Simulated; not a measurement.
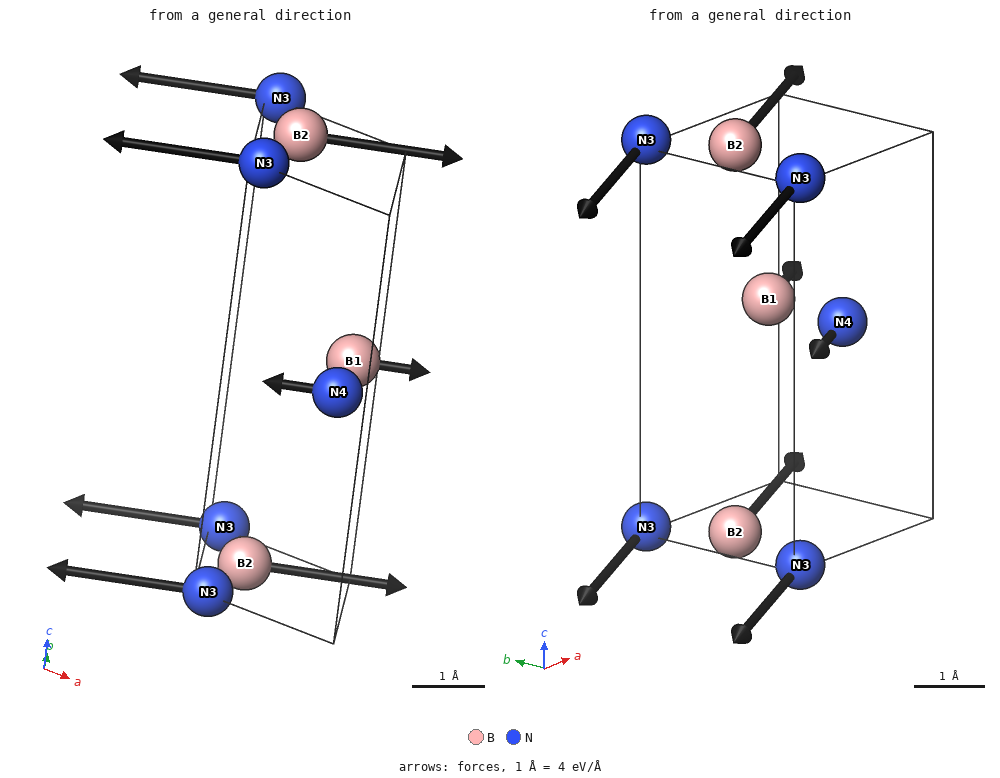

Spheres-only model, viewed from two general directions. The simulation cell is outlined; an atom on or near a face, edge or corner is repeated at each equivalent position. The arrows are the computed forces on the atoms.

System: BN. Results below were computed with DFT PBE, scalar-relativistic, plane waves, PAW; the settings were a basis cut at 420 eV, 12×12×4 k-points, Gaussian smearing of 0.02 eV, no spin polarisation.

Has this structure been optimised to equilibrium?

Answer. No. The atoms still feel forces of up to about 7.9 eV/Å, far above a usual threshold of 0.01 to 0.03 eV/Å.

On which atom is the force largest?

Answer. B2 and N3, about 7.9 eV/Å.

How do the mean forces compare between the elements?

Answer. Mean magnitudes: about B 5.4 eV/Å, N 5.4 eV/Å.

The initial geometry was a structure as deposited in the Crystallography Open Database. The cell was then strained or its atoms displaced on purpose. The program was used for an electronic-structure calculation on it.

The PBE single point behind this (4 atoms in its input) took 4.1 s of wall time on one thread (processor not recorded). The command was `dft run input.yaml --threads 1 --pin off --max-ram 1331MiB --backend cpu --events-out ev --progress --plain --runs-dir out`. The program was a development build.
